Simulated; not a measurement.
## Single-point calculation, with input and output: MoSe₂

- system: MoSe₂ (R3m, 3 atoms in the cell)
- method: DFT, PBEsol, all-electron PAW with datasets made for the crystal, scalar-relativistic

The structure derives from an entry of the Crystallography Open Database. Its volume is 0.94 times that of the source entry. It belongs to a series of runs on one base structure; here: volume scaled by 0.94, crystal datasets.

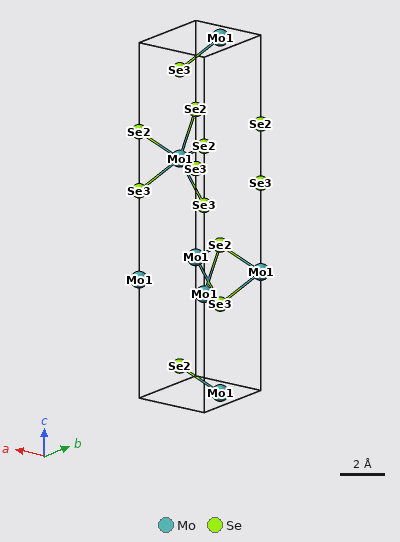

The structure (ball-and-stick view of the cell 3 times as large as that of the calculation, set on its symmetry axes, seen at an oblique angle; atoms are numbered from 1 in the order of the input). An atom can appear more than once, as a periodic image.

Input
```yaml
crystal:
  lattice:
    - [1.6123996619, 0.9309193788, 6.3320446067]
    - [-1.6123996619, 0.9309193788, 6.3320446067]
    - [0.0, -1.8618387577, 6.3320446067]
  atoms:
    - { symbol: Mo, position: [0.6667, 0.6667, 0.6667] }
    - { symbol: Se, position: [0.2503666667, 0.2503666667, 0.2503666667] }
    - { symbol: Se, position: [0.4167, 0.4167, 0.4167] }
kpoints:
  mp_grid: { grid: [14, 14, 14] }
scf:
  occupations: { method: fermi_dirac, width: 0.08 }
hamiltonian:
  xc: pbesol
  pseudopotentials: { kind: all_electron, datasets: crystal }
output:
  forces: true
  stress: true
  eigenvalues: true
  efg: { contact_densities: true }
```

Machine: 1 thread of Arm Neoverse V1, 112 GiB of memory available, shared host.

Launched with:
```bash
dft run input.yaml --threads 1 --pin off --max-ram 4096MiB --backend cpu --events-out ev --progress --plain --runs-dir out
```

What the program printed
```
basis.fft_grid_basis auto: the FFT boxes are laid along the combinations [[1, 0, -1], [0, 1, -1], [0, 0, 1]] of the cell's own vectors, 3.225, 3.225 and 6.600 Å long. The dense box has 24×24×45 points. Along the cell's own vectors, as sized, it would have 45×45×45, 3.52 times as many. Of the 6 symmetry operations that the crystal satisfies within crystal.symmetry.tolerance (time reversal apart; of a slab, those that keep its plane) the dense box along the cell's own vectors carries 6, and the one as laid loses 4 of those. basis.fft_grid_basis: typed keeps the cell's own vectors: state it where this run's energies or levels are differenced outside the engine with another run's, or held beside a run that keeps those vectors.
hamiltonian.pseudopotentials.datasets: crystal makes datasets for this crystal and solves the spheres of its atoms anew in each pass: cutoff 300.0 eV, the density's 1500.0 eV; recipe bc8a7016c4ab.33, for an error of 0.50 meV an atom under PBE, 1.5 meV for the cell; an energy difference from a run of another recipe may be off by several times the error for the cell, under r2SCAN by more, where some 0.1 meV an atom stays at smaller errors; Se in spheres of 1.064 Å, 6 of its electrons in bands, 10 on its site; Mo in spheres of 1.376 Å, 6 of its electrons in bands, 8 on its site; only band paths and densities of states list, in semicore columns, the levels of the semicore shells that are solved separately: 3d of Se, 4s of Mo, 4p of Mo
band count auto-derived: 15 (N_el = 18.0; filled up to band 9; 13 by the electrons, moments and atoms)
Mo: output.efg is read without spin–orbit coupling, which moves field gradients at and beside such atoms by some per cent and up to a factor of two; PAW files take it under magnetization.noncollinear and magnetization.spin_orbit
Engine: dft, aarch64-unknown-linux-gnu
Pseudopotentials: kind: all_electron
Pseudopotential: Mo, paw, valence charge 14, recommended cutoff 300 eV (normal), crystal/all_electron/pbesol/scalar/gaussian/Mo, Koelling and Harmon's equation, gaussian nucleus
Pseudopotential: Se, paw, valence charge 16, recommended cutoff 300 eV (normal), crystal/all_electron/pbesol/scalar/gaussian/Se, Koelling and Harmon's equation, gaussian nucleus
Functional definition: PBEsol
  exchange = pbesol_x
  correlation = pbesol_c
Error: memory limit exceeded: the `scf loop` phase needs 4.25 GiB against the run's memory maximum of 4.00 GiB; largest carriers: site augmentations 3.74 GiB, unmodelled-tail allowance 0.28 GiB, ion tables 0.14 GiB, wavefunctions 0.04 GiB, density mixer 0.02 GiB; this run sums exchange and correlation above basis.xc_grid: 1 (its plan line states the level, which a resume's fixed deck keeps): xc box scratch, where this phase holds it, is freed by typing basis.xc_grid: 1 where that is served, the dense box, on which forces and the stress change with where the atoms sit on the grid; above 1 it holds sets of fields, each of the dense FFT grid's size, one where xc_sum_sets_ram_shed is told, and more where that grid is small for the threads, which a lower --threads can ease, or where more sets divide its points along the first axis more evenly among the threads; basis.xc_grid: 2 can take less where it holds more than four sets; beside a kernel that the sum folds it holds no such fields, which stand under nonlocal-correlation fold; on files that bring a core charge a lower level frees more under converged xc re-evaluation or converged xc re-evaluation excess, where this phase holds it, and far more under ion tables or, behind the SCF, source scf tables, which hold that charge on the exchange–correlation grid, the cube of the level in points for each point of the dense grid (where the key is left out runs that use forces, runs that use the stress, dielectric runs by a finite field, finite-displacement phonons, runs of phonons.displacement_patterns under a GGA or a meta-GGA, phonons by method: dfpt, dielectric runs by the response, runs on support functions, runs on PAW files under a meta-GGA or a hybrid on one, runs at kind: all_electron or under a hybrid on a GGA, runs under a text's formulas of a gradient, and runs on PAW files that evaluate rPW86 or Becke's exchange or LYP's correlation can take a finer level, which can go by the root key accuracy; a number is taken as typed; a frozen pass over a finer state takes that state's level too); a lower level also moves a phonon response's frequencies, a U that a linear-response series measures and a field's Born charges, by the response (dielectric, § Limitations, in the input reference) or by a finite field; with basis.ecutrho_ratio left out a phonons.method: dfpt run under a GGA can take a denser grid at level 1, and more memory; under checkpoint.post_process_only, output.atomic_orbital_hamiltonian's pass stands at its saved state's level: that level is lowered only in the run that saves the state, and a lower --threads takes less chiefly on a dense grid that is small for the threads; these 15 bands are the automatic count; the count by the electrons, moments and atoms is 13; an scf.n_extra_bands on which a cell solves 13 bands in all can need less memory (or more, where it leaves more of the atoms' orbitals to be made) and can leave out the levels over it with their charge, which can shift the free energy and, with no warning, what is differenced from one; wavefunction blocks cannot be spilled: a run that solves its atoms' spheres anew in each pass reads every wavefunction block at once
with nothing else changed it takes a maximum of at least 4.25 GiB, with nothing to spare, and 4.68 GiB leaves up to a tenth: --max-ram 4.68GiB where that set the maximum, else more of the term that did, and with no share typed, where 4.68 GiB is over 0.88 of the host's memory or its container's limit, a share of 0.88 or more that holds the maximum too (--max-ram-frac F), where one does; The budget is ten elevenths of this run's memory maximum, which was set by `override`, `--max-ram`. Only more of that lifts it, as far as the next of its terms, where there is one: `probe`, the memory found free on the host or within its container's limit (plus what this process already holds); `hard-limit-fraction`, `--max-ram-frac`'s share of the host's memory or its container's limit, at most the whole. Or run on fewer --threads (every phase holds memory for each worker), or reduce the deck (k-points, bands, cutoff, basis.xc_grid; a resume cannot: its deck is fixed); --dry-run prints the memory plan (there is none under scf.eigensolver.kind: dense, nor of a phonons: deck that is refused for the q-mesh of its integrals; under relax.cell it leaves out what runs after the relaxation; the manual's page Python interface lists what else it leaves out, under The engine at run.memory_plan())
```

What the run reported

| quantity | value |
| --- | --- |
| outcome | refused by the program |
| space group (tolerance 0.01 Å) | R3m (160) |

The program refused the input: “memory limit exceeded: the `scf loop` phase needs 4.25 GiB against the run's memory maximum of 4.00 GiB; largest carriers: site augmentations 3.74 GiB, unmodelled-tail allowance 0.28 GiB, ion tables 0.14 GiB, wavefunctions 0.04 GiB, density mixer 0.02 GiB …”

The run behind this (3 atoms in its input) lasted 0.98 s of wall time on one thread of Arm Neoverse V1. The machine was shared, so the time is rough. The program was a development build.
